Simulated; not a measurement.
**Single-point calculation, with input and output: SnO$_{2}$ (part 2 of 2)**

Continued. System: SnO$_{2}$ (slab, 24 atoms in the cell). Method: DFT PBEsol, scalar-relativistic, plane waves, PAW, no spin polarisation; cutoff 420 eV, 8×4×1 k-mesh, Gaussian smearing of 0.05 eV. The structure derives from an entry of the Crystallography Open Database. It belongs to a series of runs on one base structure; here: (1 1 0) slab cut from the bulk.

Geometry of the input (Å; fractional positions):
```
3.2121  0.0000  0.0000
0.0000  6.7443  0.0000
0.0000  0.0000  27.7296
O  0.0000  0.0000  0.2705
Sn 0.0000  0.5000  0.3176
Sn 0.5000  0.0000  0.3176
O  0.5000  0.3063  0.3176
O  0.5000  0.6937  0.3176
O  0.0000  0.0000  0.3647
O  0.0000  0.5000  0.3921
Sn 0.0000  0.0000  0.4392
Sn 0.5000  0.5000  0.4392
O  0.5000  0.8063  0.4392
O  0.5000  0.1937  0.4392
O  0.0000  0.5000  0.4863
O  0.0000  0.0000  0.5137
Sn 0.0000  0.5000  0.5608
Sn 0.5000  0.0000  0.5608
O  0.5000  0.3063  0.5608
O  0.5000  0.6937  0.5608
O  0.0000  0.0000  0.6079
O  0.0000  0.5000  0.6353
Sn 0.0000  0.0000  0.6824
Sn 0.5000  0.5000  0.6824
O  0.5000  0.8063  0.6824
O  0.5000  0.1937  0.6824
O  0.0000  0.5000  0.7295
```

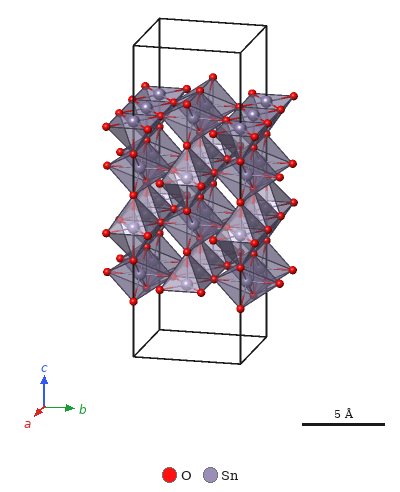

Figure 1. The structure as given in the input (polyhedral view of the 2 × 1 repeat of the cell, with the vacuum cut short, seen slightly off an axis; polyhedra are completed across the faces of the cell). An atom can appear more than once, as a periodic image.

## Output, continued
```
SCF iter   1: F=—  HF=-56568.297530 eV  |F-HF|=—  |Δ(HF+E_count)|=         —  Δρ=1.13e-2  dr2=6.54e-1  ethr=1.77e-3  p=0.000 e·Å  D=3.52e-13 V/Å  ΔV_dip=-0.00 eV  dr2_dipole=1.57e-10  V_vac-E_F(+/−)=6.57/6.57 eV  ⟨swp⟩=7.1  Hψ=8383  notcnv=0  defer=149
efield: sawtooth ramp at fractional position 0.9800 (placed from the atoms, in the widest stretch of the axis that holds none; the zero of the levels goes with the place), width 0.0400; the density the first Hamiltonian is built on has a dipole p = 0.000 e·Å; the dipole correction subtracts the counter field D = 3.52e-13 V/Å, which shifts the + side's vacuum level by -0.00 eV against the − side's; the planar-averaged density in the ramp window peaks in size at 1.6e-6 e/Å³
preconditioner: auto → Resta (q_TF=auto, 2.286 Å⁻¹)  ε∞=2.4  [insulator: Δε(μ)=0.405 eV  Ē_g=18.570 eV  σ=0.050 eV  W_gap=1.00  n_scr=130 (ndim 8)  ℏωp=21.9 eV  f_vac=0.493  D(μ)=0.00/eV (n_scr^D=0)  ε∞_Penn≈2.4  vacuum switching on, ρ_ref=2.5e-2 e/Å³]
SCF iter   2: F=—  HF=-56568.153442 eV  |F-HF|=—  |Δ(HF+E_count)|=   1.44e-1  Δρ=4.24e-3  dr2=9.31e-2  ethr=3.15e-4  p=-0.000 e·Å  D=-8.66e-7 V/Å  ΔV_dip=0.00 eV  dr2_dipole=5.98e-11  V_vac-E_F(+/−)=6.75/6.75 eV  ⟨swp⟩=2.7  Hψ=3226  notcnv=0  defer=269
SCF iter   3: F=—  HF=-56568.138440 eV  |F-HF|=—  |Δ(HF+E_count)|=   1.50e-2  Δρ=1.77e-3  dr2=2.39e-2  ethr=4.47e-5  p=-0.000 e·Å  D=-3.03e-6 V/Å  ΔV_dip=0.00 eV  dr2_dipole=3.46e-10  V_vac-E_F(+/−)=6.76/6.76 eV  ⟨swp⟩=2.1  Hψ=2694  notcnv=0  defer=269
SCF iter   4: F=—  HF=-56568.135417 eV  |F-HF|=—  |Δ(HF+E_count)|=   3.02e-3  Δρ=7.54e-4  dr2=2.60e-3  ethr=1.15e-5  p=-0.000 e·Å  D=-1.06e-6 V/Å  ΔV_dip=0.00 eV  dr2_dipole=3.01e-10  V_vac-E_F(+/−)=6.74/6.74 eV  ⟨swp⟩=2.0  Hψ=2971  notcnv=0  defer=269
SCF iter   5: F=—  HF=-56568.135516 eV  |F-HF|=—  |Δ(HF+E_count)|=   9.87e-5  Δρ=2.86e-4  dr2=3.76e-4  ethr=1.25e-6  p=0.000 e·Å  D=3.55e-6 V/Å  ΔV_dip=-0.00 eV  dr2_dipole=1.34e-9  V_vac-E_F(+/−)=6.74/6.74 eV  ⟨swp⟩=2.3  Hψ=2873  notcnv=0  defer=269
SCF iter   6: F=—  HF=-56568.135657 eV  |F-HF|=—  |Δ(HF+E_count)|=   1.41e-4  Δρ=1.34e-4  dr2=9.66e-5  ethr=1.81e-7  p=-0.000 e·Å  D=-8.79e-6 V/Å  ΔV_dip=0.00 eV  dr2_dipole=1.13e-8  V_vac-E_F(+/−)=6.74/6.74 eV  ⟨swp⟩=2.0  Hψ=2713  notcnv=0  defer=269
SCF iter   7: F=—  HF=-56568.135645 eV  |F-HF|=—  |Δ(HF+E_count)|=   1.17e-5  Δρ=2.70e-5  dr2=3.69e-6  ethr=4.64e-8  p=0.000 e·Å  D=6.20e-6 V/Å  ΔV_dip=-0.00 eV  dr2_dipole=6.78e-9  V_vac-E_F(+/−)=6.74/6.74 eV  ⟨swp⟩=2.0  Hψ=2490  notcnv=0  defer=269
SCF iter   8: F=—  HF=-56568.135647 eV  |F-HF|=—  |Δ(HF+E_count)|=   1.67e-6  Δρ=1.96e-5  dr2=2.19e-6  ethr=1.77e-9  p=-0.000 e·Å  D=-2.45e-5 V/Å  ΔV_dip=0.00 eV  dr2_dipole=8.93e-8  V_vac-E_F(+/−)=6.74/6.74 eV  ⟨swp⟩=3.1  Hψ=3745  notcnv=0  defer=269
SCF iter   9: F=—  HF=-56568.135647 eV  |F-HF|=—  |Δ(HF+E_count)|=   7.01e-8  Δρ=1.03e-5  dr2=6.81e-7  ethr=1.06e-9  p=0.000 e·Å  D=1.77e-5 V/Å  ΔV_dip=-0.00 eV  dr2_dipole=4.36e-8  V_vac-E_F(+/−)=6.73/6.74 eV  ⟨swp⟩=2.0  Hψ=2399  notcnv=0  defer=269
SCF iter  10: F=-56568.135647 eV  HF=-56568.135647 eV  |F-HF|=2.77e-8  |Δ(HF+E_count)|=   1.03e-7  Δρ=2.82e-6  dr2=4.61e-8  ethr=4.81e-11  p=-0.000 e·Å  D=-3.95e-6 V/Å  ΔV_dip=0.00 eV  dr2_dipole=2.19e-9  V_vac-E_F(+/−)=6.74/6.73 eV  ⟨swp⟩=24.7  Hψ=20946  notcnv=0
SCF 1 converged in 10 iterations: F = -56568.135647 eV  dr2 = 4.61e-8
  greatest PAW one-centre occupation: 0.996 electrons in one spin orbital (limit 2), on the Sn atom at site 13 (counted from 0), in its partial waves of l = 2
WARN: The output density's exchange-correlation potential varies sharply where the density is thin. Do not read a vacuum level from v_tot or v_xc, or from such a field of the output density. On a cell that repeats whose density bears no net charge and no dipole along the vacuum's axis use v_es (v_loc + v_h of the components); under efield.dipole_correction with no amplitude use v_es + v_field, which holds any external_charges[].barrier, or the levels of the report's work_function block, which leave it out; under a non-zero efield.amplitude the vacuum is tilted and has no level; on a cell that repeats and bears such a dipole with no correction it is tilted too, and efield.dipole_correction with no amplitude gives each side of its ramp a level where efield: is served; in a cell that repeats whose density bears a net charge (total_charge, or a fill off its count) it is curved and has none; of a slab under crystal.periodic whose density bears no net charge use v_es, which has a level on each side, short of where the two are joined; of another it falls or rises all the way out and has none; of a slab beside external_charges read slab_vacuum_level instead, which it has where they leave it neutral. The grid or the basis barely resolves most such structure, and the values can differ between equally converged runs; as a rule a tighter scf.convergence.dr2_threshold does not remove it. Where the density itself ripples (under the LDA too) a higher basis.ecutwfc lessens it. The files hold the spikes' plane waves up to the density's cutoff. Files: v_tot_of_output_density and the like, and their columns of v_z.tsv (output.write_potential); v_xc_of_output_density and the like, and their columns of v_comp_z.tsv (output.write_potential_components). Measured: with its Gaussian average of σ = 0.25 Å subtracted twice, the exchange-correlation potential is over 0.1 eV at 390 of the grid points where the equally averaged density (valence and model cores) is under 1e-3 e/Å³, and 0.248 eV at the most among them, at an averaged density of 2.6e-7 e/Å³. The input density's (outcome.potential() and, of a run that writes arrays, v_tot and v_xc) is over 0.1 eV, so measured, at 35 points of its own thin density, 0.128 eV at the most. See output.write_potential in the manual, Limitations
SCF converged after 10 iterations
Free energy (F): -56568.135647 eV
Harris-Foulkes:  -56568.135647 eV  (|F-HF|=2.77e-8)
Internal energy: -56568.135647 eV  (E = F + TS)
E sigma→0 (E₀):  -56568.135647 eV
Entropy (-TS):   -0.000000 eV (-0.000 meV/atom)
Fermi energy:    1.410618 eV
Dipole field:    D = 0.000032 V/Å  (p = 0.000107 e·Å, saw-weighted, corrected)
Work function:   Φ+ = 6.7344 eV   Φ− = 6.7353 eV
Levels:          The Fermi level and band energies are counted from a zero that moves with the ramp; work functions are not
--- Per-component energies (eV) ---
  E_band       = -2295.097674
  E_kinetic    = 4307.921526
  E_local      = -237764.784273  (includes V_loc(G=0)·N_el)
  E_nonlocal   = 553.984786
  E_hartree    = 118196.010350
  E_xc         = -4173.308793
  E_vxc        = -2244.023406  (∫ρ·V_xc dr)
  E_paw        = -35043.735234  (= ΣΔE_a)
  E_vpaw       = -3540.235422  (= ΣTr[D̂ρ^β])
  E_aug_tail   = 0.039375  (compensation charges beyond the density's cutoff)
  E_efield     = 0.000000  (sawtooth field / dipole correction)
  E_vefield    = 0.000000  (∫n·V_field dr)
  E_ewald      = 97352.893292
  E_core_change = 2.843325  (= ΣΔE_core)
  E_smearing   = -0.000000  (= −TS)
  E_closure    = -0.000000  (closes the sum)
  Σ components = -56568.135647   (vs F -56568.135647, Δ=0.00e0)
--- Forces (eV/Å), atoms counted from 1 ---
  atom   1  O      0.00000000    -0.00000000     1.10351094
  atom   2  Sn     0.00000000     0.00000000     1.91608119
  atom   3  Sn     0.00000000     0.00000000    -2.44018364
  atom   4  O     -0.00000000     1.45873254    -0.65595723
  atom   5  O      0.00000000    -1.45873254    -0.65595723
  atom   6  O      0.00000000    -0.00000000     1.06976476
  atom   7  O     -0.00000000    -0.00000000    -0.46522210
  atom   8  Sn    -0.00000000    -0.00000000    -0.19104449
  atom   9  Sn    -0.00000000     0.00000000     0.33157257
  atom  10  O      0.00000000    -0.17730863     0.01678435
  atom  11  O     -0.00000000     0.17730863     0.01678435
  atom  12  O     -0.00000000    -0.00000000    -0.07797019
  atom  13  O     -0.00000000    -0.00000000     0.07795858
  atom  14  Sn     0.00000000    -0.00000000     0.19109179
  atom  15  Sn     0.00000000    -0.00000000    -0.33154856
  atom  16  O      0.00000000    -0.17731190    -0.01679333
  atom  17  O     -0.00000000     0.17731190    -0.01679333
  atom  18  O     -0.00000000     0.00000000     0.46518590
  atom  19  O     -0.00000000    -0.00000000    -1.06988020
  atom  20  Sn     0.00000000     0.00000000    -1.91601925
  atom  21  Sn    -0.00000000     0.00000000     2.44020183
  atom  22  O     -0.00000000     1.45877055     0.65593960
  atom  23  O      0.00000000    -1.45877055     0.65593960
  atom  24  O      0.00000000    -0.00000000    -1.10338778
  max |Σ_I F_I| component: 5.81e-5 eV/Å
--- Stress (GPa, compression-positive) ---
       -1.827027       0.000000       0.000000
        0.000000       1.450051       0.000000
        0.000000       0.000000      -0.332532
  P = ⅓ Tr σ = -0.2365 GPa (-2.365 kbar)
--- Band table (eV; the first three rows and the last of 15) ---
  k-point 0: bands = ["-20.9811", "-20.9810", "-20.3398", "-20.2935", "-20.2771", "-20.2771", "-20.2478", "-20.2325", "-20.2325", "-20.1785", "-20.1729", "-20.1728", "-20.0026", "-19.7811", "-19.4996", "-19.4960", "-19.4489", "-19.4480", "-19.4181", "-19.4099", "-19.3213", "-19.3193", "-19.3013", "-19.2844", "-19.2750", "-19.2702", "-19.1991", "-19.1978", "-19.1251", "-19.1233", "-19.0710", "-19.0707", "-18.7289", "-18.7283", "-18.6350", "-18.6349", "-18.6143", "-18.6143", "-18.5272", "-18.5271", "-18.1313", "-17.9386", "-17.4620", "-17.0444", "-17.0442", "-16.7400", "-16.4011", "-16.3918", "-16.3870", "-16.3490", "-16.3405", "-15.9376", "-15.1320", "-14.6892", "-14.2747", "-14.2690", "-7.3938", "-6.8824", "-6.1057", "-5.3557", "-4.8288", "-4.4759", "-3.8449", "-3.5767", "-3.5721", "-3.4384", "-3.4097", "-3.3455", "-3.3419", "-3.2848", "-2.9943", "-2.8617", "-2.6164", "-2.4192", "-2.2694", "-2.1420", "-2.0568", "-1.9002", "-1.6660", "-1.4526", "-1.4100", "-1.3725", "-1.3724", "-1.3208", "-1.2766", "-1.1691", "-1.0937", "-0.9389", "-0.8841", "-0.7409", "-0.7240", "-0.6607", "-0.6214", "-0.2884", "-0.2486", "-0.1809", "-0.0002", "0.0927", "0.3878", "0.4235", "0.8018", "0.8021", "1.1436", "1.1596", "1.5798", "1.8041", "2.8949", "4.2431", "5.2633", "5.3679", "5.7915", "6.1264", "6.5394", "6.6143", "6.6586", "6.9299", "7.1300", "7.2354", "7.2957", "7.7168", "7.7434", "7.9228", "8.2570", "8.6853", "9.3148", "10.1220", "10.4300", "10.4426"]
  k-point 1: bands = ["-20.9623", "-20.9622", "-20.3122", "-20.2896", "-20.2766", "-20.2766", "-20.2325", "-20.2325", "-20.2256", "-20.1729", "-20.1728", "-20.1276", "-20.0202", "-19.8180", "-19.5088", "-19.5087", "-19.4488", "-19.4481", "-19.4410", "-19.4395", "-19.3119", "-19.3103", "-19.3023", "-19.2863", "-19.2817", "-19.2750", "-19.2085", "-19.2074", "-19.1265", "-19.1251", "-19.0709", "-19.0708", "-18.7229", "-18.7229", "-18.6350", "-18.6349", "-18.6147", "-18.6146", "-18.5280", "-18.5280", "-18.0633", "-17.9120", "-17.4843", "-17.2836", "-17.2160", "-16.9950", "-16.7203", "-16.6287", "-16.2075", "-16.0011", "-15.8039", "-15.6662", "-15.1832", "-14.7627", "-14.2406", "-14.2377", "-7.2109", "-6.7715", "-6.0764", "-5.5667", "-5.2794", "-5.0766", "-4.4155", "-4.0165", "-3.3169", "-3.3072", "-3.2603", "-3.2501", "-2.9174", "-2.8999", "-2.8288", "-2.6493", "-2.5150", "-2.4249", "-2.2413", "-2.0784", "-2.0678", "-1.9736", "-1.7484", "-1.6564", "-1.5393", "-1.4842", "-1.3176", "-1.2651", "-1.1287", "-1.1210", "-1.1097", "-0.9360", "-0.8531", "-0.8039", "-0.7470", "-0.7303", "-0.6133", "-0.5808", "-0.1716", "-0.1638", "-0.0548", "0.2302", "0.4590", "0.5352", "0.8103", "0.8105", "1.0293", "1.0514", "1.9697", "2.0647", "3.2262", "4.4250", "4.9682", "5.2252", "5.6331", "5.9024", "6.5666", "6.6279", "6.7394", "6.9322", "7.2103", "7.2205", "7.4273", "7.6167", "7.8272", "7.9000", "8.4135", "8.7907", "9.4282", "9.6990", "9.8336", "10.2881"]
  k-point 2: bands = ["-20.9428", "-20.9428", "-20.2907", "-20.2907", "-20.2761", "-20.2761", "-20.2324", "-20.2324", "-20.1729", "-20.1728", "-20.1417", "-20.1417", "-19.9389", "-19.9389", "-19.5246", "-19.5245", "-19.4655", "-19.4654", "-19.4485", "-19.4485", "-19.3001", "-19.3001", "-19.2998", "-19.2998", "-19.2770", "-19.2770", "-19.2196", "-19.2196", "-19.1274", "-19.1274", "-19.0709", "-19.0708", "-18.7171", "-18.7170", "-18.6350", "-18.6349", "-18.6151", "-18.6150", "-18.5289", "-18.5288", "-17.8953", "-17.8953", "-17.5810", "-17.5810", "-17.2469", "-17.2469", "-16.6957", "-16.6957", "-16.0459", "-16.0459", "-15.4075", "-15.4075", "-15.0624", "-15.0624", "-14.2042", "-14.2040", "-6.7159", "-6.7159", "-6.1823", "-6.1823", "-5.3985", "-5.3984", "-4.5391", "-4.5391", "-3.2423", "-3.2423", "-3.1738", "-3.1737", "-2.6950", "-2.6950", "-2.6164", "-2.6164", "-2.3160", "-2.3160", "-2.1520", "-2.1519", "-1.9151", "-1.9150", "-1.8223", "-1.8223", "-1.5902", "-1.5902", "-1.4776", "-1.4776", "-1.1696", "-1.1696", "-1.0219", "-1.0219", "-0.8202", "-0.8202", "-0.7410", "-0.7410", "-0.5610", "-0.5610", "-0.1065", "-0.1065", "0.0403", "0.0403", "0.6184", "0.6185", "0.8189", "0.8190", "0.9320", "0.9321", "2.3286", "2.3287", "4.0832", "4.0833", "4.8711", "4.8711", "5.5284", "5.5285", "6.6946", "6.6947", "6.8326", "6.8327", "7.3905", "7.3905", "7.4394", "7.4394", "7.8941", "7.8942", "8.8871", "8.8871", "9.1460", "9.1460", "9.8025", "9.8025"]
  k-point 14: bands = ["-21.0660", "-21.0660", "-20.5779", "-20.5779", "-20.2806", "-20.2806", "-20.2643", "-20.2643", "-20.2158", "-20.2158", "-20.1689", "-20.1689", "-20.0476", "-20.0476", "-19.6530", "-19.6530", "-19.4196", "-19.4195", "-19.3266", "-19.3265", "-19.2611", "-19.2611", "-19.2226", "-19.2226", "-19.2098", "-19.2097", "-19.1648", "-19.1648", "-19.1093", "-19.1093", "-19.0700", "-19.0700", "-19.0397", "-19.0396", "-18.6269", "-18.6269", "-18.5969", "-18.5968", "-18.4116", "-18.4115", "-17.4139", "-17.4139", "-16.7149", "-16.7149", "-16.6989", "-16.6989", "-15.7978", "-15.7977", "-15.2616", "-15.2616", "-14.9318", "-14.9318", "-14.6847", "-14.6847", "-13.2978", "-13.2976", "-7.2022", "-7.2022", "-6.5480", "-6.5480", "-6.4169", "-6.4169", "-5.9216", "-5.9215", "-5.2130", "-5.2129", "-4.7012", "-4.7012", "-4.6357", "-4.6356", "-4.3683", "-4.3683", "-3.9141", "-3.9141", "-3.4119", "-3.4119", "-2.9512", "-2.9511", "-2.5027", "-2.5026", "-1.4741", "-1.4741", "-1.3442", "-1.3442", "-1.0275", "-1.0275", "-0.7470", "-0.7470", "-0.7381", "-0.7381", "-0.6060", "-0.6060", "-0.5019", "-0.5019", "-0.4389", "-0.4389", "-0.3137", "-0.3136", "-0.1759", "-0.1758", "1.0064", "1.0066", "1.1706", "1.1708", "3.4278", "3.4279", "6.3443", "6.3443", "6.5395", "6.5396", "7.3017", "7.3018", "7.4791", "7.4791", "7.6705", "7.6706", "8.3798", "8.3798", "9.2795", "9.2796", "10.0107", "10.0107", "10.7231", "10.7231", "10.9018", "10.9018", "11.2746", "11.2746"]
```

## Key numbers

| quantity | value |
| --- | --- |
| outcome | converged |
| electrons treated | 208 |
| free energy | −56568.1356 eV |
| vacuum level above the Fermi level, top face | 6.73 eV |
| vacuum level above the Fermi level, bottom face | 6.74 eV |
| Fermi energy | 1.411 eV |
| gap on the k-point mesh | 0.35 eV |
| vacuum level above the Fermi level (upper face) | 6.73 eV |
| largest force (length of the vector) | 2.440 eV/Å |
| hardware | 2 threads of Intel Xeon (Granite Rapids), 32 GiB of memory available, shared host |
| wall time | 47 s (CPU time 93 s) |
| peak memory | 1.6 GiB |

Warnings of the run: the exchange-correlation potential is rough where the density is thin.
